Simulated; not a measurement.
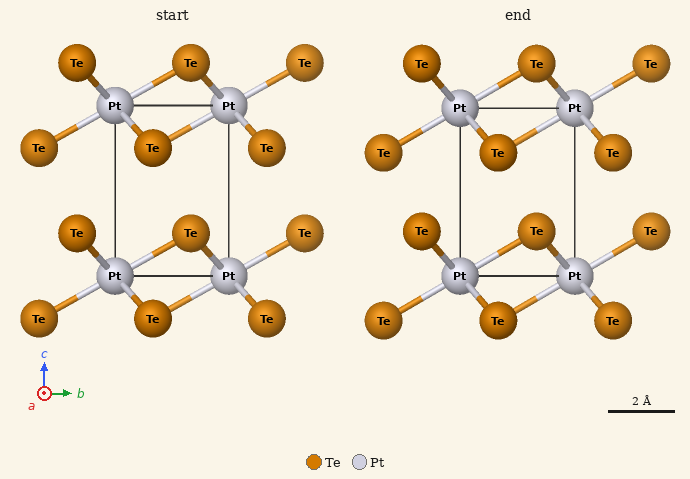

The structure of solid Te2Pt (set up in P-3m1) (coarse preliminary run) before (left) and after (right) a relaxation, at one scale.

The picture is a ball-and-stick view of the cell of the calculation, seen along the a axis.

The calculation used DFT PBE+D3(BJ), scalar-relativistic, plane waves, PAW.

Input
```yaml
crystal:
  lattice:
    - [4.0179994522, 0.0, 0.0]
    - [-2.0089997261, 3.4796895981, 0.0]
    - [0.0, 0.0, 5.2119993301]
  atoms:
    - { symbol: Te, position: [0.3333333333, 0.6666666667, 0.25] }
    - { symbol: Te, position: [0.6666666667, 0.3333333333, 0.75] }
    - { symbol: Pt, position: [0.0, 0.0, 0.0] }
basis:
  ecutwfc: 420
kpoints:
  mp_grid: { grid: [6, 6, 4] }
hamiltonian:
  xc: pbe
  dispersion: d3bj
scf:
  occupations: { method: gaussian, width: 0.1 }
output:
  forces: true
  stress: true
  eigenvalues: true
relax:
  adjacent_minimum: "off"
  f_tol: 0.05
  max_steps: 80
  cell: { stress_tol: 0.5 }
```

Launched with:
```bash
dft run input.yaml --threads 2 --pin off --max-ram 5632MiB --backend cpu --events-out ev --progress --plain --runs-dir out
```

Question: Summarise the run.

Answer: The energy falls by 26.6 meV per atom in 2 accepted moves (4 points after the start). Largest force component: 0.99 eV/Å at the start, 0.047 eV/Å at the end. The pressure goes from 4.08 to −0.25 GPa. The line search rejected the trial step at point 1 of the run, counted from 0. The SCF was repeated once at an unchanged geometry on a basis and grid sized afresh for the cell, which shifted the energy by less than 0.05 meV per atom at most. The largest moves relative to the cell, 0.081 Å, are those of Te1 and Te2. Te2 goes along −c. Pt stays in place. Cell: a = b 4.018 → 4.052 Å (+0.8 %), c 5.212 → 5.130 Å (−1.6 %). Volume +0.1 %. Some distances before and after: Te1–Pt3 2.661 → 2.707 Å. The space group stays P-3m1 (No. 164). Cost: 20 s on 2 threads of Intel(R) Xeon(R) Platinum 8259CL CPU @ 2.50GHz (Skylake/Cascade Lake) (shared host), peak memory 0.38 GiB.
